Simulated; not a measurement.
SnO: several calculations on one system

### Relaxation

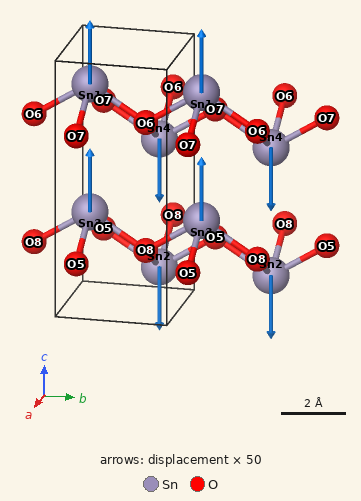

A relaxation of crystalline SnO (set up in P4/nmm). The starting structure is drawn; blue arrows show the displacements (the part carried along by the change of the cell is left out), 50 times their true length.

Style: ball-and-stick. Shown: the cell of the calculation, repeated 1 × 2 × 1 with one cell outlined, slightly off an axis.

Case: relaxed at 15 GPa.

All numbers below come from DFT PBEsol, scalar-relativistic, plane waves, PAW. Settings: plane-wave cutoff 420 eV; k-point mesh 10 × 10 × 4; occupations gaussian; smearing width 0.1 eV; target pressure 15 GPa; no spin polarisation; cell and atoms relaxed; force threshold 0.008 eV/Å; at most 50 steps.

### Atoms of which element are displaced furthest, and by how much?

Tin: up to 0.042 Å, against 0.000 Å for oxygen.

### What happened in the run?

The largest moves relative to the cell, 0.042 Å, are those of Sn1, Sn2, Sn3 and Sn4. Sn3 goes along +c. O stays in place. The volume changes by +1.4 %, with a = b 3.605 → 3.643 Å (+1.1 %), c 8.467 → 8.405 Å (−0.7 %). Some distances before and after: Sn1–O6 2.129 → 2.163 Å. The space group stays P4/nmm (No. 129). The energy falls by 34.7 meV per atom in 4 accepted moves (7 points after the start). With the target pressure of 15 GPa, the enthalpy E + pV changes by −16.9 meV per atom. The largest force component goes from 1.2 to 0.00086 eV/Å. Pressure: 21.32 GPa at the start and 15.00 GPa at the end. The line search rejected the trial step at point 1 of the run, counted from 0. The SCF was repeated twice at an unchanged geometry on a basis and grid sized afresh for the cell, which shifted the energy by 0.9 meV per atom at most. The run took 2.8 min on 2 threads of AMD EPYC (Zen 3), on a shared host, peak memory 0.59 GiB.

### Relaxation

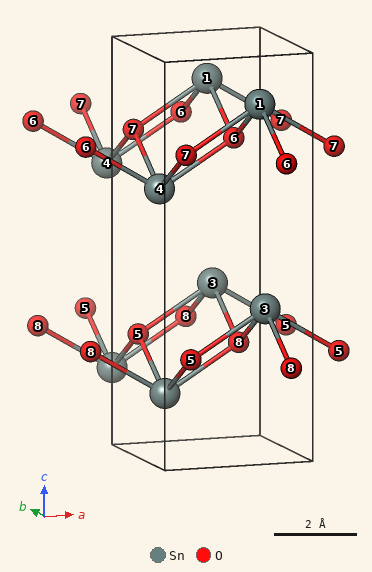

Starting structure of a crystal of SnO (set up in Cmce). A ball-and-stick model of the cell of the calculation, repeated 1 × 2 × 1 with one cell outlined, seen slightly off an axis.

All numbers below come from an electronic-structure code, DFT PBEsol, scalar-relativistic, plane waves, PAW.

Input file:
```yaml
crystal:
  lattice:
    - [2.736912, -2.737796, 0.0]
    - [2.736912, 2.737796, 0.0]
    - [0.0, 0.0, 10.22196]
  atoms:
    - { symbol: Sn, position: [0.736547, 0.263453, 0.863858] }
    - { symbol: Sn, position: [0.263453, 0.736547, 0.136142] }
    - { symbol: Sn, position: [0.763453, 0.236547, 0.363858] }
    - { symbol: Sn, position: [0.236547, 0.763453, 0.636142] }
    - { symbol: O, position: [0.261944, 0.238056, 0.25] }
    - { symbol: O, position: [0.738056, 0.761944, 0.75] }
    - { symbol: O, position: [0.238056, 0.261944, 0.75] }
    - { symbol: O, position: [0.761944, 0.738056, 0.25] }
basis:
  ecutwfc: 420
kpoints:
  mp_grid: { grid: [10, 10, 4] }
hamiltonian:
  xc: pbesol
scf:
  occupations: { method: gaussian, width: 0.02 }
output:
  forces: true
  stress: true
  eigenvalues: true
relax:
  adjacent_minimum: "off"
  f_tol: 0.005
  max_steps: 80
  cell: { stress_tol: 0.05 }
```

Launched with:
```bash
dft run input.yaml --threads 2 --pin off --max-ram 5120MiB --backend cpu --events-out ev --progress --plain --runs-dir out
```

Q: Predict the outcome.

A: After 8 accepted moves (11 points after the start) the energy has fallen by 19.9 meV per atom. The largest force component goes from 0.38 to 0.0013 eV/Å. Pressure: −4.05 GPa at the start and 0.00 GPa at the end. The SCF was repeated 3 times at an unchanged geometry on a basis and grid sized afresh for the cell, which shifted the energy by 3.1 meV per atom at most. The largest moves relative to the cell, 0.10 Å, are those of Sn1, Sn2, Sn3 and Sn4. Sn3 goes along [−2 2 1]. Largest moves by element: Sn 0.10 Å, O 0.06 Å. The volume changes by −10.2 %, with a = b 3.871 → 3.806 Å (−1.7 %), c 10.222 → 9.503 Å (−7.0 %). Some distances before and after: Sn1–O6 2.264 → 2.224 Å. The space group (tolerance 0.01 Å) goes from Cmce (No. 64) to P4/nmm (No. 129). Cost: 8.4 min on 2 threads of AMD EPYC (Zen 3), on a shared host, peak memory 0.79 GiB.

After the run, drawn alike:

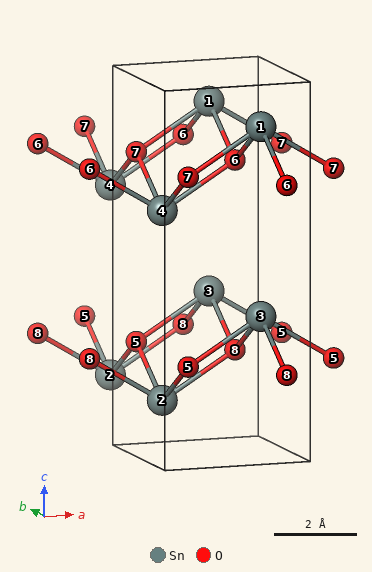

Limits of the set-up: without a dispersion correction the spacing of layers or molecules that only dispersion holds together is unreliable.

### A change

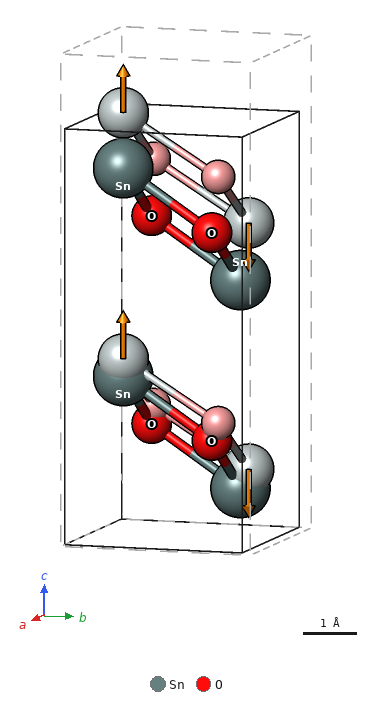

Crystalline SnO (set up in P4/nmm), drawn pale, and a changed version of it, drawn solid. The orange arrows show how the atoms are displaced (without the part that the change of the cell carries along), magnified 5 times. A ball-and-stick model of the cell of the calculation, seen slightly off an axis.

All numbers below come from DFT PBEsol, scalar-relativistic, plane waves, PAW. (plane-wave cutoff 420 eV; occupations gaussian; smearing width 0.1 eV; no spin polarisation) The k-mesh is chosen for each cell (10×10×4, 10×10×6).

Q: Describe the change and its computed effect.

A: The crystal is put under a hydrostatic pressure of 30 GPa. Cell and atoms are relaxed at that pressure. Energy change: +282 meV per atom. (The two runs use different k-meshes.) The pressure goes from 0.0 to 30.0 GPa. The volume changes by −26.1 %, with a = b 3.806 → 3.560 Å (−6.5 %), c 9.503 → 8.025 Å (−15.6 %). The largest moves relative to the cell, 0.19 Å, are those of Sn atoms. O stays in place. Some distances before and after: O–Sn 2.224 → 2.127 Å. The space group stays P4/nmm (No. 129).

Limits of the set-up: without a dispersion correction the spacing of layers or molecules that only dispersion holds together is unreliable.
